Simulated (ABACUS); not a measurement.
## Energy of SrC2 along an even scaling of the cell

System: SrC2 (I4/mmm, 3 atoms in the cell).
Method: Kohn-Sham DFT of a periodic cell, PBEsol, PseudoDojo NC SR 0.4.1 PBEsol standard, no spin polarisation (ABACUS 3.10.1).

The 7 runs differ only in the geometry, by an even scaling of the cell at fixed fractional positions. The structure derives from an entry of the Crystallography Open Database.

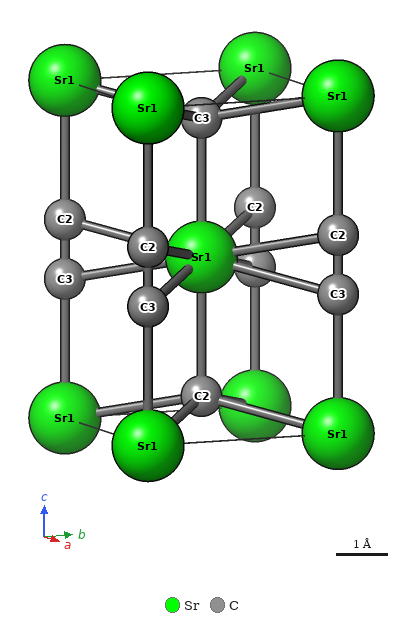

Figure 1. The structure of run 4 (ball-and-stick view of the cell 2 times as large as that of the calculation, set on its symmetry axes, seen slightly off an axis; atoms are numbered from 1 in the order of the input). An atom can appear more than once, as a periodic image.

**Input of run 4**
```
INPUT_PARAMETERS
suffix              SrC2
calculation         scf
basis_type          pw
pseudo_dir          ./
symmetry            1
dft_functional      pbesol
ecutwfc             82
pseudo_rcut         7
nspin               1
nbands              13
ks_solver           dav
smearing_method     fd
smearing_sigma      0.00367493
scf_thr             1e-08
scf_nmax            100
mixing_type         broyden
mixing_beta         0.7
cal_force           1
cal_stress          1
kpar                4
```

**File STRU of run 4**
```
ATOMIC_SPECIES
Sr 87.6200 Sr.upf
C 12.0110 C.upf

LATTICE_CONSTANT
1.8897261246

LATTICE_VECTORS
-2.0571500000 2.0571500000 3.3830000000
2.0571500000 -2.0571500000 3.3830000000
2.0571500000 2.0571500000 -3.3830000000

ATOMIC_POSITIONS
Direct

Sr
0.0
1
0.0000000000 0.0000000000 0.0000000000 1 1 1

C
0.0
2
0.5880000000 0.5880000000 0.0000000000 1 1 1
0.4120000000 0.4120000000 0.0000000000 1 1 1
```

**File KPT of run 4**
```
K_POINTS
0
Gamma
9 9 9 0 0 0
```

Command:
```bash
OMP_NUM_THREADS=1 mpirun -np 4 abacus > log
```

Run 6 differs from it as follows:
```diff
--2.0571500000 2.0571500000 3.3830000000
-2.0571500000 -2.0571500000 3.3830000000
-2.0571500000 2.0571500000 -3.3830000000
+-2.0842208676 2.0842208676 3.4275182631
+2.0842208676 -2.0842208676 3.4275182631
+2.0842208676 2.0842208676 -3.4275182631
```

**Results, with one run withheld**

```csv
run,volume per atom (Å³),"free energy per atom, from the lowest run given (meV)",pressure (GPa),gap on the mesh (eV)
1,17.943,79.00,11.66,1.74
2,18.325,53.94,9.31,1.78
3,18.707,34.24,7.17,1.81
4,19.089,19.41,5.22,1.84
5,19.470,9.01,3.44,1.87
6,19.852,?,?,?
7,20.234,0.00,0.34,1.92
```

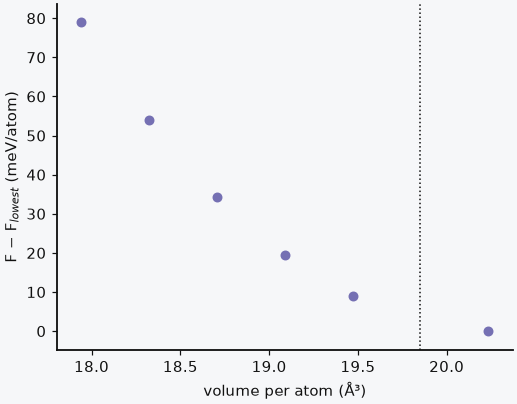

Figure 2. Free energy per atom of the runs given; the dotted line marks run 6.

What should run 6 give?

A cubic polynomial in V^(−2/3) (the Birch–Murnaghan form), fitted to the 6 runs given, misses them by at most 0.01 meV per atom. With x = V^(−2/3) − 0.14076 Å⁻², it reads F = 24.798 + 7588.8 x + 5.7477e+05 x² − 4.3438e+05 x³ (meV per atom). At run 6 it gives 2.66 meV per atom, and the run itself gives 2.66. The slope of the fit gives a pressure −dF/dV of 1.87 GPa there, and the run prints 1.82 GPa. The fit has no minimum inside this range. The gap on the mesh goes, without turning, from 1.74 eV in run 1 to 1.92 eV in run 7; run 6 has 1.90 eV. These are gaps of this functional on this mesh, which can miss the band edges; they aren't the measured gap.

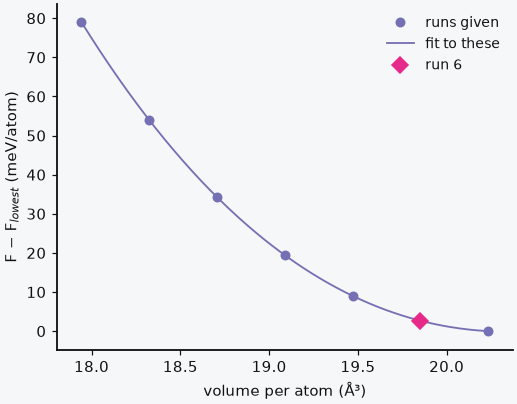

Figure 3. The fit and the withheld run.

**Some lines of the output (run 6)**
```
[...]
                          Volume (Bohr^3) = 401.905
                             Volume (A^3) = 59.5562
 E_Fermi        0.2381084709         3.2396319462
 E_Fermi        0.4190111221         5.7009387866
 E_Fermi        0.3816236020         5.1922554781
 E_Fermi        0.3904564820         5.3124329767
 E_Fermi        0.3906106191         5.3145301187
 E_Fermi        0.3908667188         5.3180145349
 E_KS(sigma->0) -92.3851681097       -1256.9646969805
 E_Fermi        0.3909151854         5.3186739563
 final etot is -1256.964697 eV
 EFERMI = 5.3186739563 eV
 TOTAL-PRESSURE: 18.225412 KBAR
 !FINAL_ETOT_IS -1256.9646969806333345 eV
```

Timing: 7 timed runs behind this (PBEsol equation of state; inputs of 3 atoms) needed 12 to 16 s of wall time each (median 15 s), on 4 MPI ranks of Intel Xeon 6975P-C (Granite Rapids). The hosts were shared with other jobs, which can slow a run.
